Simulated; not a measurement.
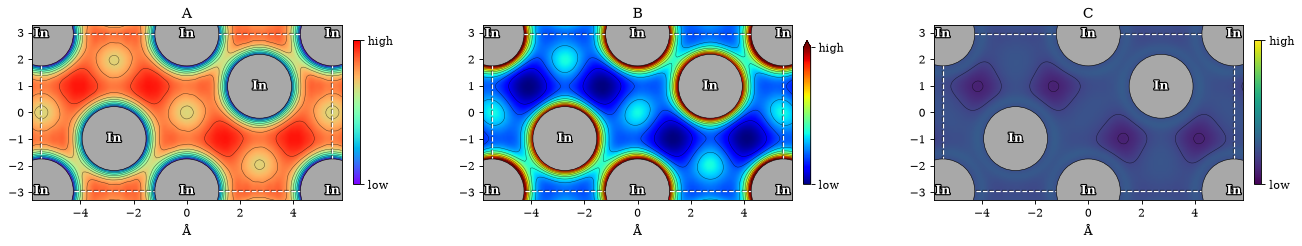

In: 3 fields on the (110) plane of the conventional cell, with unlabelled colour scales. Grey discs cover the atomic cores.

Space group P6₃/mmc; a structure from a database of computed crystals, not necessarily the ambient phase.

Level of theory: DFT PBE, scalar-relativistic, plane waves, PAW.

Question: The panels show electron localisation function, electrostatic potential energy of an electron and valence pseudo-density in some order. Assign them.

Answer: Panel A: electrostatic potential energy of an electron (low next to the atoms, rising into the space between them). Panel B: valence pseudo-density. Panel C: electron localisation function. From the grid: In–In (3.37 Å): ρ at the midpoint is about 0.12 e/Å³; the ELF is about 0.25 at the midpoint; no localised pair shows between them.

Timing: the PBE cell relaxation behind this (4 atoms in its input) took 4.8 s (wall time) on 2 threads of AMD EPYC 9R45 (Zen 5), with a peak memory of 0.54 GiB. The host was shared, so the time is rough. The program was a development build.
